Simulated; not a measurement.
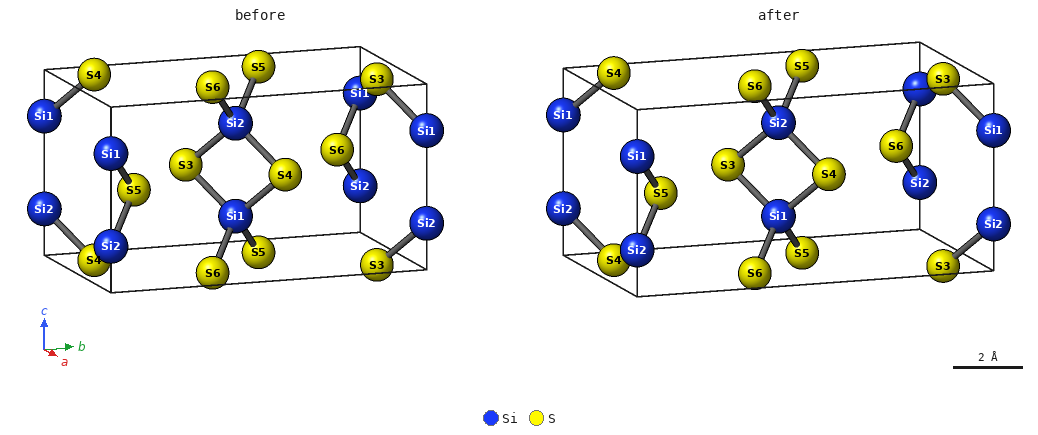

The structure of crystalline SiS₂ (set up in Ibam) before (left) and after (right) a relaxation, at one scale.

A ball-and-stick model of the conventional cell (2 times the calculation's cell), seen slightly off an axis. Lengths and directions refer to the drawn axes.

Computed with an electronic-structure code, DFT PBE, scalar-relativistic, plane waves, PAW. (plane-wave cutoff 420 eV; k-point mesh 6 × 6 × 6; occupations gaussian; smearing width 0.02 eV; no spin polarisation; cell and atoms relaxed; force threshold 0.005 eV/Å; at most 80 steps)

> Summarise the run.

The largest moves relative to the cell, 0.18 Å, are those of S3, S4, S5 and S6. S5 goes along [2 −1 0]. Si stays in place. Cell: a 5.749 → 6.369 Å (+10.8 %), b 9.821 → 11.088 Å (+12.9 %), c 5.549 → 5.593 Å (+0.8 %). Volume +26.1 %. Some distances before and after: Si1–S3 2.132 → 2.149 Å. The space group stays Ibam (No. 72). Over 9 accepted moves (11 points after the start) the energy falls by 14.1 meV per atom. The largest force component goes from 0.24 to 0.0033 eV/Å. The pressure goes from 1.98 to −0.01 GPa. At 2 points the geometry stayed and the basis and grid were re-selected for the new cell (energy shift of 1.1 meV per atom at most each time).

A run of the PBE cell relaxation behind this (6 atoms in its input) took 42 s (wall time) on 4 threads of Arm Neoverse V1, with a peak memory of 0.6 GiB. Launch command: `dft run input.yaml --threads 4 --pin off --max-ram 8192MiB --backend cpu --events-out ev --progress --plain --runs-dir out`. The host was shared, so the time is rough. The program was a development build.
